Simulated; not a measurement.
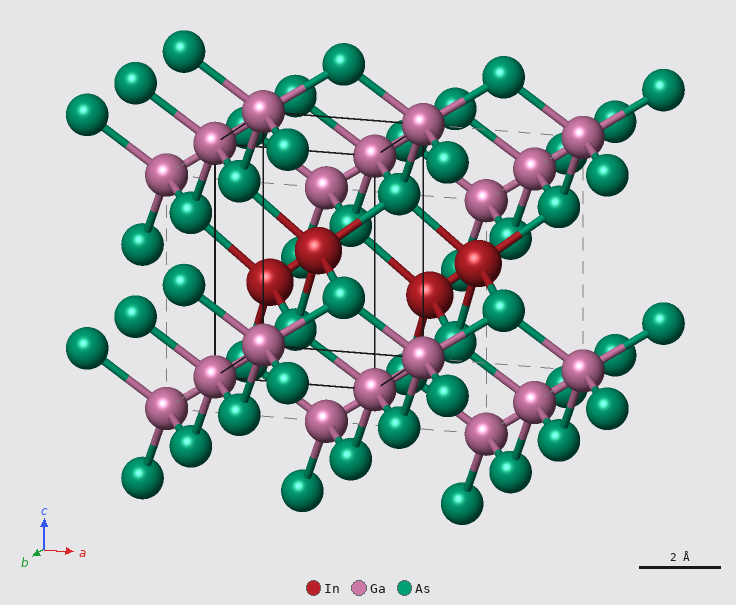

Crystal structure, ball-and-stick style, seen from a general direction. Solid lines give the conventional unit cell, repeated here 2×2×1 times. Some atoms of the next cells are drawn as well.

What can be read from this drawing?

Formula: InGaAs2. It belongs to space group Pm (No. 6) and has a primitive monoclinic lattice. Content of the cell: 1 In, 1 Ga, 2 As (Z = 1). Each In atom has four As in a tetrahedral arrangement at about 2.6 Å around it. Ga bonds to four As in a tetrahedral arrangement at about 2.5 Å. Each As atom has two In and two Ga in a tetrahedral arrangement (about 2.6 Å to In, 2.5 Å to Ga) around it. The bonds build a three-dimensional framework.

Provenance: a structure listed in the Materials Project. The cell was then strained or its atoms displaced on purpose. The atoms were relaxed in a fixed cell with the program, DFT r2SCAN, scalar-relativistic, plane waves, PAW.

Timing: the r2SCAN relaxation behind this (4 atoms in its input) needed 9.4 min (wall time) on one thread of Intel Xeon at 2.5 GHz (Skylake/Cascade Lake), with a peak memory of 0.86 GiB. The host was shared, so the time is rough. The program was a development build.
